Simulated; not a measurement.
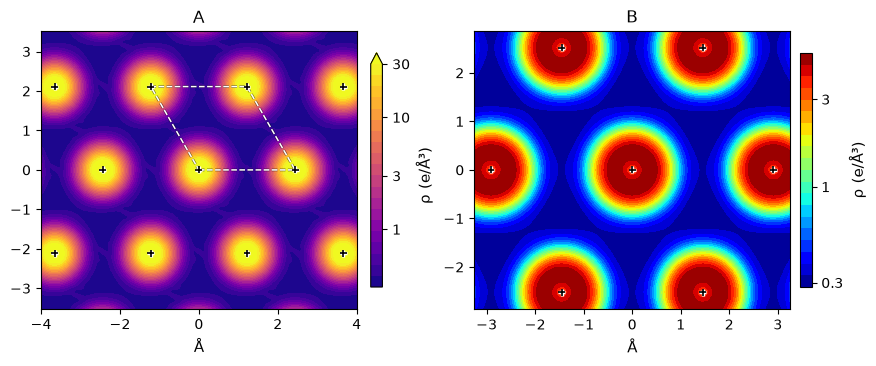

The valence charge density (pseudo) of 2 systems, each on a plane through atoms (crosses mark nuclei in the plane).

The calculation used Kohn-Sham DFT of a periodic cell, r2SCAN, built-in PAW.

System 1: Co, the (001) plane of the conventional cell. Space group P6₃/mmc; a cell that goes back to a database of computed crystals (as listed there, or changed since), not necessarily the ambient phase; computed pressure about 10 GPa in this cell; spin-polarised.

```
Co
1.0
     2.43859    0.00000    0.00000
    -1.21930    2.11188    0.00000
     0.00000    0.00000    3.96680
Co
2
Direct
  0.66667 0.33333 0.75000
  0.33333 0.66667 0.25000
```

System 2: W, the (111) plane of the conventional cell. Space group Fm-3m; computed pressure about −19 GPa in this cell.

```xyz
4
Lattice="4.1134 0.0000 0.0000 0.0000 4.1134 0.0000 0.0000 0.0000 4.1134" Properties=species:S:1:pos:R:3 pbc="T T T"
W     0.0000    0.0000    0.0000
W     2.0567    2.0567    0.0000
W     2.0567    0.0000    2.0567
W     0.0000    2.0567    2.0567
```

### Which map belongs to which system?

Panel A is system 1, Co: the plane holds Co. Co–Co (2.44 Å): ρ is about 0.39 e/Å³ halfway. Panel B is system 2, W: the plane holds W. W–W (2.91 Å): ρ at the midpoint is about 0.32 e/Å³.

Run times: of two timed runs behind this (r2SCAN single point), the shorter took 1.5 s of wall time and the longer 11 s, on 2 threads of Arm Neoverse V1. Launch command: `dft run input.yaml --threads 2 --pin off --max-ram 5632MiB --backend cpu --events-out ev --progress --plain --runs-dir out`. The hosts were shared, and the program was a development build.
